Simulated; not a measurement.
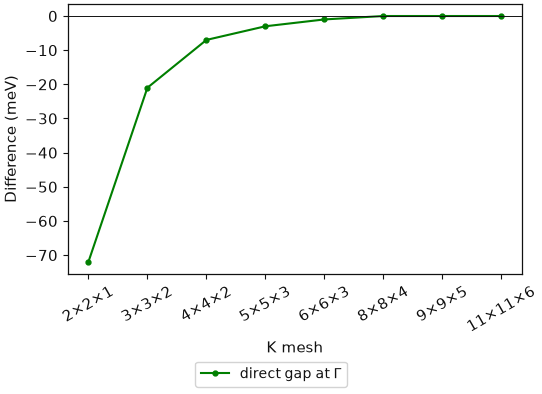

Gaps of wurtzite CdTe, space group P6_3mc, 4 atoms in the cell (a = 4.633 Å, c = 7.602 Å (hexagonal axes)) as the k mesh is raised, all else fixed. The plot shows differences from the last run. Method: PBE, built-in PAW, no spin polarisation, no spin-orbit coupling, 420 eV cutoff, Gaussian smearing of 0.05 eV.

**Which k mesh is enough for 10 meV?**

The direct gap at Γ starts −72 meV from the last run and stays within 10 meV of it from 4×4×2 on.

| k mesh | direct gap at Γ (eV) |
| --- | --- |
| 2×2×1 | 0.622 |
| 3×3×2 | 0.673 |
| 4×4×2 | 0.687 |
| 5×5×3 | 0.691 |
| 6×6×3 | 0.693 |
| 8×8×4 | 0.694 |
| 9×9×5 | 0.694 |
| 11×11×6 | 0.694 |

Spin-orbit coupling is left out, which matters for Te. LDA, GGA and most meta-GGA functionals understate gaps. The usual form of CdTe is zincblende.

Cost: 8 timed runs behind this took 0.73 to 19 s of wall time each (median 3.8 s), on 2 threads of Arm Neoverse V1. The hosts were shared, and the program was a development build.
